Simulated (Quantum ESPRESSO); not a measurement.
MnO2: single-point calculation (part 2 of 2)

The same run, continued: MnO2 (P-3m1, 3 atoms in the cell); Kohn-Sham DFT of a periodic cell, PBE, SSSP 1.3 efficiency PBE, spin-polarised (Quantum ESPRESSO 7.5); cutoff 884.37 eV, 11×11×6 k-mesh, fermi-dirac of 0.05 eV, collinear spins. The structure derives from a Materials Project entry. The volume is scaled by 1.04.

Geometry of the input (Å; fractional positions):
```
2.8942  0.0000  0.0000
-1.4471  2.5064  0.0000
0.0000  0.0000  4.6619
Mn 0.0000  0.0000  0.5000
O  0.3333  0.6667  0.7063
O  0.6667  0.3333  0.2937
```

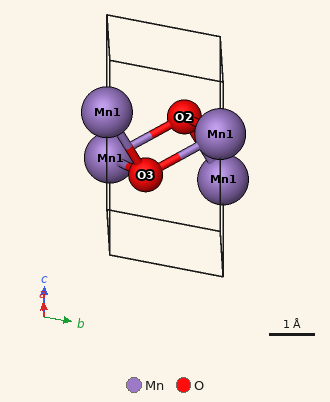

*The structure (ball-and-stick view of the cell of the calculation, seen at an oblique angle; atoms are numbered from 1 in the order of the input).*

**Output, continued**
```
        k(   70) = (   0.0000000   0.3149183  -0.2069366), wk =   0.0082645
        k(   71) = (   0.0000000   0.4198911  -0.1034683), wk =   0.0082645
        k(   72) = (   0.0000000   0.4198911  -0.2069366), wk =   0.0082645
        k(   73) = (   0.0000000   0.5248639  -0.1034683), wk =   0.0082645
        k(   74) = (   0.0000000   0.5248639  -0.2069366), wk =   0.0082645
        k(   75) = (  -0.0909091   0.2624319  -0.1034683), wk =   0.0165289
        k(   76) = (  -0.0909091   0.2624319  -0.2069366), wk =   0.0165289
        k(   77) = (  -0.0909091   0.3674047  -0.1034683), wk =   0.0165289
        k(   78) = (  -0.0909091   0.3674047  -0.2069366), wk =   0.0165289
        k(   79) = (  -0.0909091   0.4723775  -0.1034683), wk =   0.0165289
        k(   80) = (  -0.0909091   0.4723775  -0.2069366), wk =   0.0165289
        k(   81) = (  -0.1818182   0.4198911  -0.1034683), wk =   0.0165289
        k(   82) = (  -0.1818182   0.4198911  -0.2069366), wk =   0.0165289
        k(   83) = (  -0.1818182   0.5248639  -0.1034683), wk =   0.0165289
        k(   84) = (  -0.1818182   0.5248639  -0.2069366), wk =   0.0165289

     Dense  grid:    83869 G-vectors     FFT dimensions: (  50,  50,  80)

     Smooth grid:    16215 G-vectors     FFT dimensions: (  30,  30,  45)

     Check: negative core charge=   -0.000012
     Generating pointlists ...
     new r_m :   0.2748 (alat units)  1.5029 (a.u.) for type    1
     new r_m :   0.2748 (alat units)  1.5029 (a.u.) for type    2

     Initial potential from superposition of free atoms

     starting charge      26.4999, renormalised to      27.0000
     Starting wfcs are   21 randomized atomic wfcs +    3 random wfcs
     Checking if some PAW data can be deallocated...

     Self-consistent Calculation

     iteration #  1     ecut=    65.00 Ry     beta= 0.30
     Davidson diagonalization with overlap
     ethr =  1.00E-02,  avg # of iterations =  4.8

     total energy              =    -293.95420364 Ry
     estimated scf accuracy    <       2.39633803 Ry

     total magnetization       =     3.00 Bohr mag/cell
     absolute magnetization    =     3.08 Bohr mag/cell

     iteration #  2     ecut=    65.00 Ry     beta= 0.30
     Davidson diagonalization with overlap
     ethr =  8.88E-03,  avg # of iterations =  1.6

     total energy              =    -294.02707686 Ry
     estimated scf accuracy    <       3.40538610 Ry

     total magnetization       =     2.34 Bohr mag/cell
     absolute magnetization    =     2.35 Bohr mag/cell

     iteration #  3     ecut=    65.00 Ry     beta= 0.30
     Davidson diagonalization with overlap
     ethr =  8.88E-03,  avg # of iterations =  1.0

     total energy              =    -294.56029595 Ry
     estimated scf accuracy    <       0.34678524 Ry

     total magnetization       =     3.00 Bohr mag/cell
     absolute magnetization    =     3.16 Bohr mag/cell

     iteration #  4     ecut=    65.00 Ry     beta= 0.30
     Davidson diagonalization with overlap
     ethr =  1.28E-03,  avg # of iterations =  1.0

     total energy              =    -294.61296290 Ry
     estimated scf accuracy    <       0.01932340 Ry

     total magnetization       =     3.00 Bohr mag/cell
     absolute magnetization    =     3.13 Bohr mag/cell

     iteration #  5     ecut=    65.00 Ry     beta= 0.30
     Davidson diagonalization with overlap
     ethr =  7.16E-05,  avg # of iterations =  1.4

     negative rho (up, down):  0.000E+00 1.264E-05

     total energy              =    -294.61630084 Ry
     estimated scf accuracy    <       0.00193935 Ry

     total magnetization       =     3.00 Bohr mag/cell
     absolute magnetization    =     3.12 Bohr mag/cell

     iteration #  6     ecut=    65.00 Ry     beta= 0.30
     Davidson diagonalization with overlap
     ethr =  7.18E-06,  avg # of iterations =  2.8

     negative rho (up, down):  0.000E+00 1.164E-05

     total energy              =    -294.61638278 Ry
     estimated scf accuracy    <       0.00350713 Ry

     total magnetization       =     3.00 Bohr mag/cell
     absolute magnetization    =     3.10 Bohr mag/cell

     iteration #  7     ecut=    65.00 Ry     beta= 0.30
     Davidson diagonalization with overlap
     ethr =  7.18E-06,  avg # of iterations =  1.0

     negative rho (up, down):  0.000E+00 8.782E-06

     total energy              =    -294.61678876 Ry
     estimated scf accuracy    <       0.00002269 Ry

     total magnetization       =     3.00 Bohr mag/cell
     absolute magnetization    =     3.10 Bohr mag/cell

     iteration #  8     ecut=    65.00 Ry     beta= 0.30
     Davidson diagonalization with overlap
     ethr =  8.40E-08,  avg # of iterations =  2.0

     negative rho (up, down):  0.000E+00 8.993E-06

     total energy              =    -294.61680679 Ry
     estimated scf accuracy    <       0.00005418 Ry

     total magnetization       =     3.00 Bohr mag/cell
     absolute magnetization    =     3.09 Bohr mag/cell

     iteration #  9     ecut=    65.00 Ry     beta= 0.30
     Davidson diagonalization with overlap
     ethr =  8.40E-08,  avg # of iterations =  1.0

     negative rho (up, down):  0.000E+00 8.025E-06

     total energy              =    -294.61680203 Ry
     estimated scf accuracy    <       0.00005605 Ry

     total magnetization       =     3.00 Bohr mag/cell
     absolute magnetization    =     3.09 Bohr mag/cell

     iteration # 10     ecut=    65.00 Ry     beta= 0.30
     Davidson diagonalization with overlap
     ethr =  8.40E-08,  avg # of iterations =  1.0

     negative rho (up, down):  0.000E+00 7.164E-06

     total energy              =    -294.61680253 Ry
     estimated scf accuracy    <       0.00000989 Ry

     total magnetization       =     3.00 Bohr mag/cell
     absolute magnetization    =     3.09 Bohr mag/cell

     iteration # 11     ecut=    65.00 Ry     beta= 0.30
     Davidson diagonalization with overlap
     ethr =  3.66E-08,  avg # of iterations =  1.1

     negative rho (up, down):  0.000E+00 7.158E-06

     total energy              =    -294.61680427 Ry
     estimated scf accuracy    <       0.00000015 Ry

     total magnetization       =     3.00 Bohr mag/cell
     absolute magnetization    =     3.08 Bohr mag/cell

     iteration # 12     ecut=    65.00 Ry     beta= 0.30
     Davidson diagonalization with overlap
     ethr =  5.51E-10,  avg # of iterations =  2.0

     negative rho (up, down):  0.000E+00 7.165E-06

     total energy              =    -294.61680436 Ry
     estimated scf accuracy    <       0.00000005 Ry

     total magnetization       =     3.00 Bohr mag/cell
     absolute magnetization    =     3.08 Bohr mag/cell

     iteration # 13     ecut=    65.00 Ry     beta= 0.30
     Davidson diagonalization with overlap
     ethr =  1.94E-10,  avg # of iterations =  1.0

     negative rho (up, down):  0.000E+00 7.178E-06

     total energy              =    -294.61680439 Ry
     estimated scf accuracy    <          6.5E-10 Ry

     total magnetization       =     3.00 Bohr mag/cell
     absolute magnetization    =     3.08 Bohr mag/cell

     iteration # 14     ecut=    65.00 Ry     beta= 0.30
     Davidson diagonalization with overlap
     ethr =  2.40E-12,  avg # of iterations =  2.0

     negative rho (up, down):  0.000E+00 7.176E-06

     Magnetic moment per site  (integrated on atomic sphere of radius R)
     atom   1 (R=0.275)  charge= 11.7980  magn=  2.5694
     atom   2 (R=0.275)  charge=  5.2826  magn=  0.0200
     atom   3 (R=0.275)  charge=  5.2826  magn=  0.0200

     End of self-consistent calculation

     Number of k-points >= 100: set verbosity='high' to print the bands.

     the Fermi energy is     7.7528 ev

!    total energy              =    -294.61680441 Ry
     estimated scf accuracy    <          1.5E-10 Ry
     smearing contrib. (-TS)   =      -0.00000013 Ry
     internal energy E=F+TS    =    -294.61680428 Ry

     The total energy is F=E-TS. E is the sum of the following terms:
     one-electron contribution =    -194.52740589 Ry
     hartree contribution      =     108.19742658 Ry
     xc contribution           =     -41.28479269 Ry
     ewald contribution        =    -147.95278339 Ry
     one-center paw contrib.   =     -19.04924889 Ry

     total magnetization       =     3.00 Bohr mag/cell
     absolute magnetization    =     3.08 Bohr mag/cell

     convergence has been achieved in  14 iterations

     negative rho (up, down):  0.000E+00 7.176E-06

     Forces acting on atoms (cartesian axes, Ry/au):

     atom    1 type  1   force =     0.00000000    0.00000000    0.00000000
     atom    2 type  2   force =    -0.00000000   -0.00000000   -0.01215488
     atom    3 type  2   force =     0.00000000   -0.00000000    0.01215488

     Total force =     0.017190     Total SCF correction =     0.000023

     Computing stress (Cartesian axis) and pressure

     negative rho (up, down):  0.000E+00 7.176E-06
          total   stress  (Ry/bohr**3)                   (kbar)     P=      -27.45
  -0.00023556   0.00000000   0.00000000          -34.65        0.00        0.00
   0.00000000  -0.00023556   0.00000000            0.00      -34.65        0.00
   0.00000000  -0.00000000  -0.00008872            0.00       -0.00      -13.05

=------------------------------------------------------------------------------=
   JOB DONE.
=------------------------------------------------------------------------------=
```

**Key numbers**

```csv
quantity,value
outcome,converged
space group (tolerance 0.01 Å),P-3m1 (164)
electrons treated,27
free energy,−4008.4658 eV
Fermi energy,7.753 eV
gap on the k-point mesh,0.98 eV
net moment of the cell,3.00 μB
integrated absolute moment,3.08 μB
pressure,−2.75 GPa
largest force (length of the vector),0.313 eV/Å
hardware,"2 threads of Intel Xeon (Emerald Rapids), 16 GiB of memory available, shared host"
wall time,60 s (CPU time 2 min)
peak memory,0.62 GiB
```

**Notes**

Notes on the run: negative rho. Semilocal DFT without U tends to delocalise the d electrons of such compounds and to underestimate the gap.
